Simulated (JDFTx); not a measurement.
## A series of single points on BaSi₂

System: BaSi₂ (P-3m1, 3 atoms in the cell).
Method: Kohn-Sham DFT of a periodic cell, PBEsol, PseudoDojo-SR-PBEsol-0.4.1-standard, no spin polarisation (JDFTx 1.7.0 (patched build)).

The 7 runs differ only in the geometry, by an even scaling of the cell at fixed fractional positions. The structure derives from a Materials Project entry.

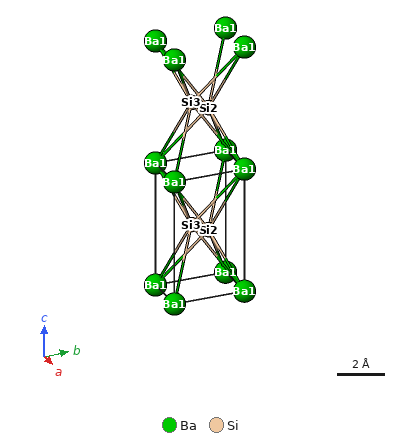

Figure 1. The structure of run 4 (ball-and-stick view of the cell of the calculation, repeated 1 × 1 × 2, seen slightly off an axis; atoms are numbered from 1 in the order of the input).

## Input of run 4
```
lattice \
    7.6761153398    -3.8380576700     0.0000000000 \
    0.0000000000     6.6477108867     0.0000000000 \
    0.0000000000     0.0000000000    10.2217329064
coords-type Lattice
ion Ba     0.0000000000     0.0000000000     0.0000000000 1
ion Si     0.3333333333     0.6666666667     0.4357641500 1
ion Si     0.6666666667     0.3333333333     0.5642358500 1

ion-species pseudo/Ba.upf
ion-species pseudo/Si.upf
elec-cutoff 22 176
elec-ex-corr gga-PBEsol
kpoint-folding 8 8 5
elec-smearing Fermi 0.0018374661
elec-n-bands 15
electronic-SCF nIterations 100 energyDiffThreshold 1e-09
electronic-minimize nIterations 30 energyDiffThreshold 1e-7
forces-output-coords Cartesian

dump-name run.$VAR
dump End Ecomponents EigStats BandEigs Kpoints Forces Stress ElecDensity Dtot KEdensity
```

Command:
```bash
jdftx -c 1 -i BaSi2.in -o BaSi2.out
```

Run 6 differs from it as follows:
```diff
-    7.6761153398    -3.8380576700     0.0000000000 \
-    0.0000000000     6.6477108867     0.0000000000 \
-    0.0000000000     0.0000000000    10.2217329064
+    7.7771284413    -3.8885642208     0.0000000000 \
+    0.0000000000     6.7351907988     0.0000000000 \
+    0.0000000000     0.0000000000    10.3562448174
```

## Results, with one run withheld

| run | volume per atom (Å³) | free energy per atom, from the lowest run given (meV) | pressure (GPa) |
| --- | --- | --- | --- |
| 1 | 24.219 | 2.22 | 1.34 |
| 2 | 24.734 | 0.00 | 0.05 |
| 3 | 25.249 | 1.72 | −1.11 |
| 4 | 25.764 | 6.96 | −2.14 |
| 5 | 26.280 | 15.36 | −3.06 |
| 6 | 26.795 | ? | ? |
| 7 | 27.310 | 39.90 | −4.51 |

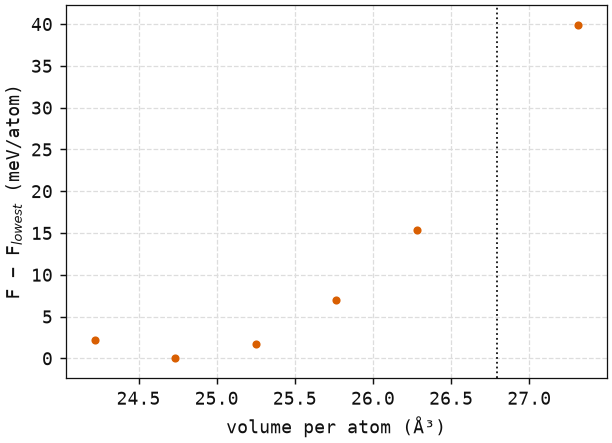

Figure 2. Free energy per atom of the runs given; the dotted line marks run 6.

Fit the runs given and predict run 6.

A cubic polynomial in V^(−2/3) (the Birch–Murnaghan form), fitted to the 6 runs given, misses them by at most 0.02 meV per atom. With x = V^(−2/3) − 0.11525 Å⁻², it reads F = 4.4909 − 3617.8 x + 7.1732e+05 x² + 3.3082e+06 x³ (meV per atom). At run 6 it gives 26.42 meV per atom, and the run itself gives 26.48. The slope of the fit gives a pressure −dF/dV of −3.84 GPa there, and the run prints −3.84 GPa. The fit has its minimum at 24.756 Å³ per atom, where V d²F/dV² gives 59.2 GPa. Cell shape and fractional positions are held, so this is the stiffness under even scaling; the relaxed bulk modulus wasn't computed.

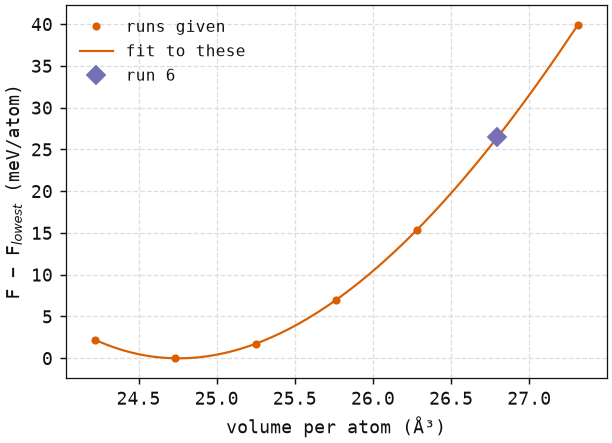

Figure 3. The fit and the withheld run.

## Some lines of the output (run 6)
```
[...]
unit cell volume = 542.465
     Etot =      -33.6999019998103506
        F =      -33.7001323909398778
	HOMO-LUMO gap: +0.002111
	Optical gap  : +0.022173 at state 12 ( [ +0.000000 +0.250000 -0.200000 ] spin 0 )
```

Timing: 7 timed runs behind this (PBEsol equation of state; inputs of 3 atoms) took 59 to 93 s of wall time each (median 87 s), on one thread of Intel Xeon Platinum 8375C (Ice Lake). The hosts were shared with other jobs.
